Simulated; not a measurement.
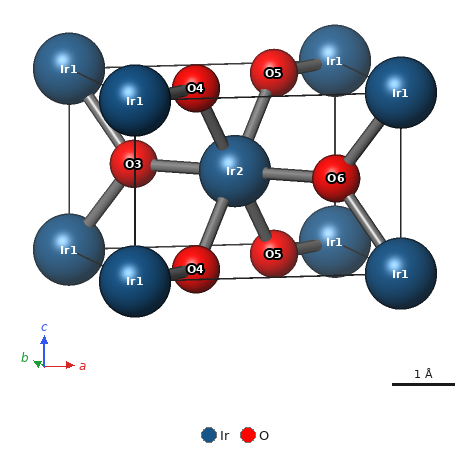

Figure 1. The input geometry (ball-and-stick view of the cell of the calculation, seen slightly off an axis; atoms are numbered from 1 in the order of the input). Near neighbours in the crystal (not all of them lie inside the picture): Ir has 6 O at 1.92 Å; O has 3 Ir at 1.92 Å.

Run report: IrO₂, single-point calculation

- system: IrO₂ (P4₂/mnm, 6 atoms in the cell)
- method: DFT LDA, scalar-relativistic, plane waves, PAW, spin-polarised

The structure was made by swapping elements on the sites of another compound; it need not be a known phase. It belongs to a series of runs on one base structure; here: Hf -> Ir on all its sites. Figures and captions count atoms from 1; the log counts them from 0 in places.

The program's output
```
Engine: dft, x86_64-unknown-linux-gnu
Pseudopotentials: kind: paw
Pseudopotential: Ir, paw, valence charge 17, recommended cutoff 420 eV (normal), Ir.paw
Pseudopotential: O, paw, valence charge 6, recommended cutoff 420 eV (normal), O.paw
Functional definition: SPW92
  exchange = slater_x
  correlation = pw_c
Crystal: 6 atoms, lattice volume = 58.416 Å³
Basis set: ecut = 420 eV, 1145 PW (Γ)
Bands: 36, of which v1, the nominal top of the filled ones, is band 29 counted from 1 (28 counted from 0)
Symmetry: 16 space group operations
Space group: P42/mnm (ITA 136), of the structure as read, at distance tolerance 3.9e-5 Å
Magnetic group: BNS 136.495 (UNI 1155), of the structure as read, at distance tolerance 3.9e-5 Å
k-points: 24 of 96
Non-local potential: Ir, projectors of the file, l = 0: 3, l = 1: 2, l = 2: 2, l = 3: 1
Non-local potential: O, projectors of the file, l = 0: 2, l = 1: 2, l = 2: 1
PAW form: soft (Blöchl's): semilocal exchange-correlation on the pseudo side does not see the compensation charge
PAW frozen core: Ir, regenerated for the run's functional, and the local potential with it (the file was generated under x = pbe(κ = 0.804, μ = 0.2195149727645171), c = pbe(β = 0.06672455060314922))
PAW frozen core: O, regenerated for the run's functional, and the local potential with it (the file was generated under x = pbe(κ = 0.804, μ = 0.2195149727645171), c = pbe(β = 0.06672455060314922))
PAW one-centre angular grid: Ir, 590 points (default); XC on 64 Gauss nodes
PAW one-centre angular grid: O, 110 points (default); XC on 64 Gauss nodes
Initial density: superposition of atomic densities (chi_scale 0.1, normalization cell, long waves kept (reshape's long-wave potential 0.00 eV rms))
Starting moments: Σ|m| = 2 μB on 2 of 6 sites
Initial wavefunctions: pseudopotential atomic-orbital guess
Functional: x = slater, c = lda
SCF iter   1: F=—  HF=-25543.098510 eV  |F-HF|=—  |Δ(HF+E_count)|=         —  Δρ=6.88e-2 (↑5.03e-2 ↓6.88e-2)  dr2=1.95e0  dr2_m=7.14e-1  M=0.451 μB ∫|m|=0.504 μB  β_m=0.30  ethr=3.10e-3  ⟨swp⟩=5.4  Hψ=6303  notcnv=0
preconditioner: auto → Kerker (q_TF=auto, 2.725 Å⁻¹)  [metal: Δε(μ)=0.024 eV  Ē_g=12.865 eV  σ=0.100 eV  W_gap=0.14  n_scr=18 (ndim 8)  ℏωp=31.5 eV  f_vac=0.000  D(μ)=3.59/eV (n_scr^D=38)]
spin=Collinear: Kerker preconditioning applied to the charge; magnetization (m = ρ↑ − ρ↓) channel mixes plain (no charge-response kernel on spin).
SCF iter   2: F=—  HF=-25542.905669 eV  |F-HF|=—  |Δ(HF+E_count)|=   1.93e-1  Δρ=4.91e-2 (↑3.73e-2 ↓4.91e-2)  dr2=9.97e-1  dr2_m=3.87e-1  M=0.365 μB ∫|m|=0.405 μB  β_m=0.30  ethr=3.10e-3  ⟨swp⟩=1.7  Hψ=2229  notcnv=0
SCF iter   3: F=—  HF=-25542.691257 eV  |F-HF|=—  |Δ(HF+E_count)|=   2.14e-1  Δρ=2.25e-2 (↑2.25e-2 ↓1.89e-2)  dr2=7.93e-2  dr2_m=2.09e-1  M=0.298 μB ∫|m|=0.327 μB  β_m=0.30  ethr=1.72e-3  ⟨swp⟩=2.2  Hψ=2752  notcnv=0  defer=3
SCF iter   4: F=—  HF=-25542.707158 eV  |F-HF|=—  |Δ(HF+E_count)|=   1.59e-2  Δρ=1.58e-2 (↑1.58e-2 ↓1.47e-2)  dr2=1.84e-2  dr2_m=1.18e-1  M=0.236 μB ∫|m|=0.258 μB  β_m=0.30  ethr=1.37e-4  ⟨swp⟩=1.6  Hψ=2473  notcnv=0  defer=82
SCF iter   5: F=—  HF=-25542.720272 eV  |F-HF|=—  |Δ(HF+E_count)|=   1.31e-2  Δρ=1.17e-2 (↑1.17e-2 ↓1.13e-2)  dr2=8.70e-3  dr2_m=6.70e-2  M=0.190 μB ∫|m|=0.208 μB  β_m=0.30  ethr=3.17e-5  ⟨swp⟩=1.0  Hψ=1646  notcnv=0  defer=82
SCF iter   6: F=—  HF=-25542.727763 eV  |F-HF|=—  |Δ(HF+E_count)|=   7.49e-3  Δρ=8.74e-3 (↑8.27e-3 ↓8.74e-3)  dr2=1.09e-3  dr2_m=3.82e-2  M=0.155 μB ∫|m|=0.168 μB  β_m=0.30  ethr=1.50e-5  ⟨swp⟩=2.4  Hψ=2996  notcnv=0  defer=82
SCF iter   7: F=—  HF=-25542.732853 eV  |F-HF|=—  |Δ(HF+E_count)|=   5.09e-3  Δρ=6.52e-3 (↑6.37e-3 ↓6.52e-3)  dr2=2.21e-4  dr2_m=2.22e-2  M=0.126 μB ∫|m|=0.136 μB  β_m=0.30  ethr=1.88e-6  ⟨swp⟩=2.3  Hψ=2558  notcnv=0  defer=82
Mixer restart at iter 7: flushing history
spin-set hold released at iteration 7 (site moments contracting): the magnetisation degrees of freedom join the quasi-Newton model from the next iteration; the mixer history was flushed
SCF iter   8: F=—  HF=-25542.735905 eV  |F-HF|=—  |Δ(HF+E_count)|=   3.05e-3  Δρ=4.98e-3 (↑4.89e-3 ↓4.98e-3)  dr2=1.50e-4  dr2_m=1.30e-2  M=0.102 μB ∫|m|=0.110 μB  β_m=0.65  ethr=3.81e-7  ⟨swp⟩=2.2  Hψ=2207  notcnv=0  defer=82
SCF iter   9: F=—  HF=-25542.740719 eV  |F-HF|=—  |Δ(HF+E_count)|=   4.81e-3  Δρ=5.79e-4 (↑5.75e-4 ↓5.79e-4)  dr2=1.30e-5  dr2_m=1.76e-4  M=0.018 μB ∫|m|=0.020 μB  β_m=0.82  ethr=2.59e-7  ⟨swp⟩=2.6  Hψ=3134  notcnv=0  defer=82
SCF iter  10: F=—  HF=-25542.740837 eV  |F-HF|=—  |Δ(HF+E_count)|=   1.18e-4  Δρ=1.84e-4 (↑1.75e-4 ↓1.84e-4)  dr2=2.75e-6  dr2_m=1.68e-5  M=0.005 μB ∫|m|=0.006 μB  β_m=0.91  ethr=2.24e-8  ⟨swp⟩=2.0  Hψ=3040  notcnv=0  defer=82
SCF iter  11: F=—  HF=-25542.740847 eV  |F-HF|=—  |Δ(HF+E_count)|=   9.93e-6  Δρ=2.69e-5 (↑2.69e-5 ↓1.65e-5)  dr2=3.10e-7  dr2_m=2.17e-7  M=-0.000 μB ∫|m|=0.000 μB  β_m=0.96  ethr=4.75e-9  ⟨swp⟩=2.1  Hψ=2927  notcnv=0  defer=82
SCF iter  12: F=—  HF=-25542.740847 eV  |F-HF|=—  |Δ(HF+E_count)|=   9.03e-8  Δρ=1.07e-5 (↑1.02e-5 ↓1.07e-5)  dr2=2.09e-7  dr2_m=6.80e-10  M=-0.000 μB ∫|m|=0.000 μB  β_m=0.80  ethr=1.72e-10  ⟨swp⟩=9.2  Hψ=6690  notcnv=0
iter 13 did not close the SCF: its close was put off for a magnetic moment that had not settled (scf_convergence_deferred on its scf_iter line)
SCF iter  13: F=-25542.740847 eV  HF=-25542.740847 eV  |F-HF|=6.98e-9  |Δ(HF+E_count)|=   4.62e-8  Δρ=2.89e-6 (↑2.50e-6 ↓2.89e-6)  dr2=2.28e-8  dr2_m=7.10e-10  M=-0.000 μB ∫|m|=0.000 μB  β_m=0.90  ethr=1.72e-10  ⟨swp⟩=2.1  Hψ=5846  notcnv=0
SCF iter  14: F=-25542.740847 eV  HF=-25542.740847 eV  |F-HF|=1.82e-10  |Δ(HF+E_count)|=   3.02e-9  Δρ=6.00e-7 (↑4.85e-7 ↓6.00e-7)  dr2=7.55e-10  dr2_m=4.81e-11  M=-0.000 μB ∫|m|=0.000 μB  ethr=3.92e-11  ⟨swp⟩=1.0  Hψ=4584  notcnv=0
WARN: the starting moments were not kept: the SCF closed with an absolute magnetisation of 6.0e-6 μB, where they sum to 2 μB in size (2 sites). That is at most 0.1 of that sum. Measured as dr2_m measures the in/out step, that magnetisation stands 9.0e-12 eV from none, at or under the dr2_threshold of 1.0e-7 eV: it is no larger than a step whose dr2_m would equal this threshold. The system may hold no moment; this SCF shows only that its start led to no more than that. To try another start: raise the starting moments (crystal.atoms[].spin, magnetization.per_species, magnetization.initial_magnetization, or on a non-collinear deck that types none of these the spinor_matrix: blocks that start its atoms; where the total moment is fixed, keep their sum and leave initial_magnetization as it is; typed ones take the place of any that the run laid by itself, positive ones on a crystal's lanthanoids without a Hubbard term where scf.initial_density.shell_occupations: [] is typed) or, if the notice of its spin-set hold's release reads "site moments contracting" or "site moments show no strong build", lengthen the hold (scf.mixing.spin_hold: { on: { confirm: 4 } }). Each may lead to a state that holds a moment. A second SCF, from the converged charge density, with the starting moments and any scf.initial_density.shell_occupations laid on it anew, would have followed, and was not run: the deck does not ask for one (magnetization.retry_lost_moments is false, the default). To let it run, set magnetization.retry_lost_moments: true and run the deck again, where that key's refused combinations let it; where memory then withholds it, that run's warning says so.
SCF 1 converged in 14 iterations: F = -25542.740847 eV  dr2 = 7.55e-10
  greatest PAW one-centre occupation: 1.000 electrons in one spin orbital (limit 2), on the Ir atom at site 1 (counted from 0), in its partial waves of l = 0
```

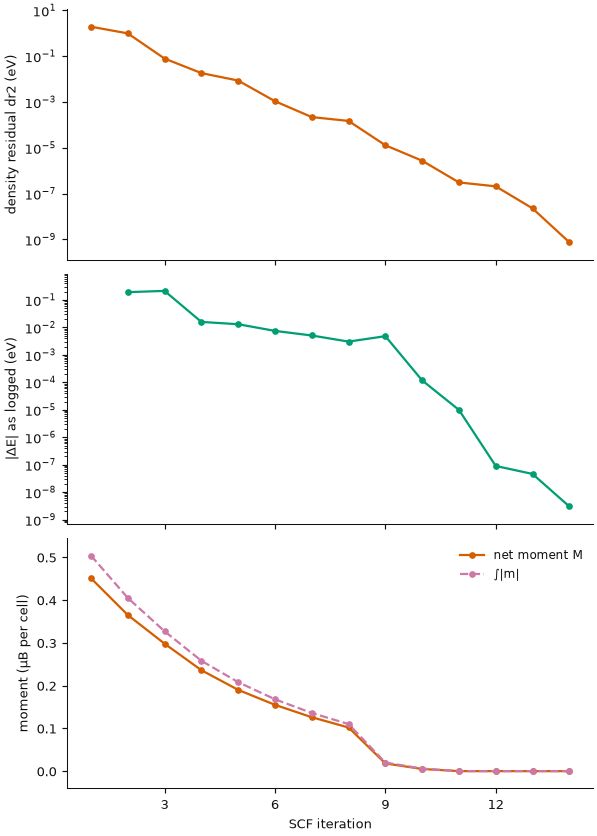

Figure 2. Convergence of the self-consistent field: density residual dr2, size of the energy change and magnetic moment against the SCF iteration. The residual falls at every step. The net moment goes from 0.5 to 0.0 μB per cell, and ∫|m| falls to zero.

```
SCF converged after 14 iterations
Magnetization: -0.0000 μB (29.0000 up, 29.0000 down)
Absolute magnetization: 0.0000 μB (∫|ρ↑−ρ↓|, with the PAW one-centre terms)
Spin contamination: 0.0000 ħ² per cell (⟨S²⟩ above its minimum at these occupations)
Per-site moments (μB) at R_I (Å): [(-2.5933079132915996e-7, 0.7905584468345507), (-2.593307913904083e-7, 0.7905584468345508), (-8.992484976013676e-7, 0.7905584468345508), (-8.992484976783229e-7, 0.7905584468345509), (-8.99248497696578e-7, 0.7905584468345507), (-8.992484976960556e-7, 0.7905584468345508)]
Free energy (F): -25542.740847 eV
Harris-Foulkes:  -25542.740847 eV  (|F-HF|=1.82e-10)
Internal energy: -25542.727577 eV  (E = F + TS)
E sigma→0 (E₀):  -25542.734212 eV
Entropy (-TS):   -0.013270 eV (-2.212 meV/atom)
Fermi energy:    16.316304 eV
--- Per-component energies (eV) ---
  E_band       = -381.201492
  E_kinetic    = 1956.157167
  E_local      = -4282.604860  (includes V_loc(G=0)·N_el)
  E_nonlocal   = 363.248231
  E_hartree    = 1589.610524
  E_xc         = -821.919105
  E_vxc        = -971.507929  (∫ρ·V_xc dr)
  E_paw        = -18497.444766  (= ΣΔE_a)
  E_vpaw       = -625.724521  (= ΣTr[D̂ρ^β])
  E_aug_tail   = 0.010236  (compensation charges beyond the density's cutoff)
  E_ewald      = -5850.995896
  E_core_change = 1.210890  (= ΣΔE_core)
  E_smearing   = -0.013270  (= −TS)
  E_closure    = -0.000000  (closes the sum)
  Σ components = -25542.740847   (vs F -25542.740847, Δ=0.00e0)
--- Forces (eV/Å), atoms counted from 1 ---
  atom   1  Ir     0.00000000    -0.00000000    -0.00000000
  atom   2  Ir     0.00000000    -0.00000000    -0.00000000
  atom   3  O      0.31311798    -0.31311798     0.00000000
  atom   4  O     -0.31311798    -0.31311798     0.00000000
  atom   5  O      0.31311798     0.31311798    -0.00000000
  atom   6  O     -0.31311798     0.31311798    -0.00000000
  max |Σ_I F_I| component: 5.55e-17 eV/Å
--- Stress (GPa, compression-positive) ---
       14.633384      -0.000000       0.000000
       -0.000000      14.633384      -0.000000
        0.000000      -0.000000      45.911906
  P = ⅓ Tr σ = 25.0596 GPa (250.596 kbar)
--- Band table (eV; the first three rows and the last of 48) ---
  k-point 0 ↑: bands = ["-77.3225", "-77.3201", "-34.3254", "-34.3254", "-34.1338", "-34.1121", "-34.1010", "-34.1010", "-5.7415", "-4.3346", "-2.9743", "-2.9743", "5.2716", "5.4857", "7.1277", "7.4175", "7.4175", "10.5131", "10.5131", "10.8032", "12.2913", "12.7669", "12.7669", "13.1642", "13.2715", "13.5394", "13.7583", "13.7583", "13.9681", "17.4851", "17.8685", "20.8570", "21.0458", "21.0458", "22.8468", "24.7728"]
  k-point 1 ↑: bands = ["-77.3204", "-77.3183", "-34.3200", "-34.3200", "-34.1918", "-34.1732", "-34.0931", "-34.0931", "-5.3896", "-4.1114", "-3.1997", "-3.1997", "5.7589", "5.8483", "7.4715", "7.5157", "7.5157", "9.6026", "10.7474", "10.8861", "10.8861", "11.5648", "11.5648", "13.2962", "13.5688", "13.9755", "14.2168", "14.9069", "14.9069", "17.5077", "18.1461", "20.4333", "20.4333", "21.4985", "22.4771", "26.0059"]
  k-point 2 ↑: bands = ["-77.3161", "-77.3149", "-34.3092", "-34.3092", "-34.3053", "-34.2948", "-34.0770", "-34.0770", "-4.5592", "-3.7387", "-3.6224", "-3.6224", "6.6101", "6.9195", "7.8812", "7.8812", "8.0069", "8.4672", "9.0696", "10.1680", "10.1680", "11.5078", "11.5078", "11.7738", "14.2878", "14.3355", "14.9868", "16.0842", "16.0842", "16.5656", "19.0920", "19.8741", "19.8741", "20.3088", "24.0970", "28.0522"]
  k-point 23 ↓: bands = ["-77.3136", "-77.3136", "-34.3579", "-34.3579", "-34.3046", "-34.3046", "-34.0694", "-34.0694", "-3.9408", "-3.9408", "-3.6703", "-3.6703", "7.1934", "7.1934", "7.3393", "7.3393", "7.9657", "7.9657", "9.5209", "9.5209", "11.2996", "11.2996", "12.5119", "12.5119", "14.7582", "14.7582", "14.8865", "14.8865", "15.6866", "15.6866", "19.7729", "19.7729", "19.9685", "19.9685", "25.1183", "25.1183"]
--- Löwdin populations: 6 sites ---
  site symbol       q [e]    m [muB]
     0     Ir     15.6084    -0.0000
     1     Ir     15.6084    -0.0000
     2      O      6.6316    -0.0000
     3      O      6.6316    -0.0000
     4      O      6.6316    -0.0000
     5      O      6.6316    -0.0000
  spilling = 0.004430 (of n_electrons = 58.000000)
```

File populations.tsv
```
# site	symbol	l	j	q_up	q_dn
# orbitals = lowdin
# n_electrons = 58.000000
# spilling = 0.004430
0	Ir	0_5S	-	0.993849	0.993849
0	Ir	0_6S	-	0.261337	0.261337
0	Ir	1_5P	-	2.996296	2.996296
0	Ir	2_5D	-	3.552710	3.552710
1	Ir	0_5S	-	0.993849	0.993849
1	Ir	0_6S	-	0.261337	0.261337
1	Ir	1_5P	-	2.996296	2.996296
1	Ir	2_5D	-	3.552710	3.552710
2	O	0_2S	-	0.866723	0.866723
2	O	1_2P	-	2.449063	2.449064
3	O	0_2S	-	0.866723	0.866723
3	O	1_2P	-	2.449063	2.449064
4	O	0_2S	-	0.866723	0.866723
4	O	1_2P	-	2.449063	2.449064
5	O	0_2S	-	0.866723	0.866723
5	O	1_2P	-	2.449063	2.449064
```

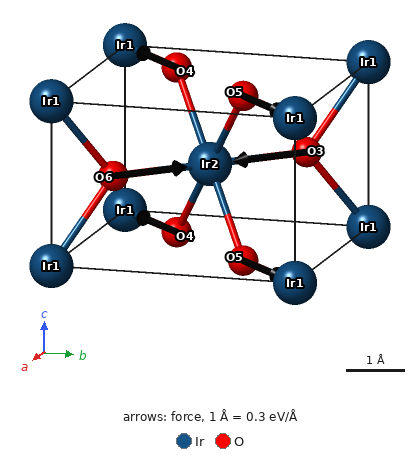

Figure 3. Forces on the atoms as black arrows (ball-and-stick view of the cell of the calculation, seen slightly off an axis; atoms are numbered from 1 in the order of the input). The largest act on all 4 O atoms (0.44 eV/Å). The geometry is not a stationary point of this energy.

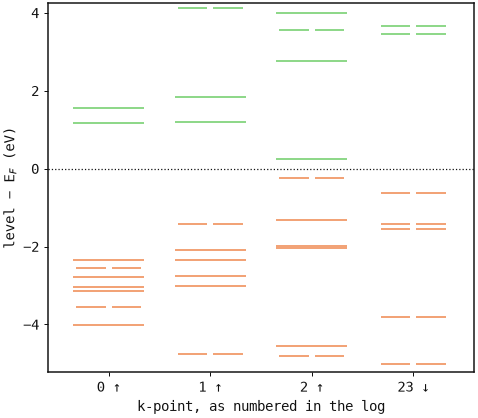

Figure 4. Kohn–Sham levels near the Fermi level (dotted) at the few k-points that the log prints; levels within 0.02 eV of each other stand side by side. The system is metallic on the full mesh.

This output came from the following input.

Input file
```yaml
crystal:
  lattice:
    - [4.4447608138, 0.0, 0.0]
    - [0.0, 4.4447608138, 0.0]
    - [0.0, 0.0, 2.9568803687]
  atoms:
    - { symbol: Ir, position: [0.0, 0.0, 0.0], spin: 1.0 }
    - { symbol: Ir, position: [0.5, 0.5, 0.5], spin: 1.0 }
    - { symbol: O, position: [0.195107573, 0.804892427, 0.5] }
    - { symbol: O, position: [0.304892427, 0.304892427, 0.0] }
    - { symbol: O, position: [0.695107573, 0.695107573, 0.0] }
    - { symbol: O, position: [0.804892427, 0.195107573, 0.5] }
basis:
  ecutwfc: 420
kpoints:
  mp_grid: { grid: [4, 4, 6] }
hamiltonian:
  xc: lda
scf:
  occupations: { method: gaussian, width: 0.1 }
  lower_state_search: "off"
output:
  forces: true
  stress: true
  eigenvalues: true
  populations: true
magnetization:
  spin_polarized: true
```

Command:
```bash
dft run input.yaml --threads 1 --pin off --max-ram 2560MiB --backend cpu --events-out ev --progress --plain --runs-dir out
```

Key numbers

```json
{"quantity": "outcome", "value": "converged"}
{"quantity": "space group (tolerance 0.01 Å)", "value": "P4₂/mnm (136)"}
{"quantity": "electrons treated", "value": "58"}
{"quantity": "free energy", "value": "−25542.7408 eV"}
{"quantity": "Fermi energy", "value": "16.316 eV"}
{"quantity": "gap on the k-point mesh", "value": "none (metallic)"}
{"quantity": "net moment of the cell", "value": "0.00 μB"}
{"quantity": "integrated absolute moment", "value": "0.00 μB"}
{"quantity": "pressure", "value": "25.06 GPa"}
{"quantity": "largest force (length of the vector)", "value": "0.443 eV/Å"}
{"quantity": "hardware", "value": "1 thread of Oxide Virtual Turin-like (Zen 5), 32 GiB of memory available, shared host"}
{"quantity": "wall time", "value": "11 s"}
{"quantity": "peak memory", "value": "0.4 GiB"}
```

Notes

The program warns: starting moments were lost or changed. Spin–orbit coupling is left out, which matters for Ir.
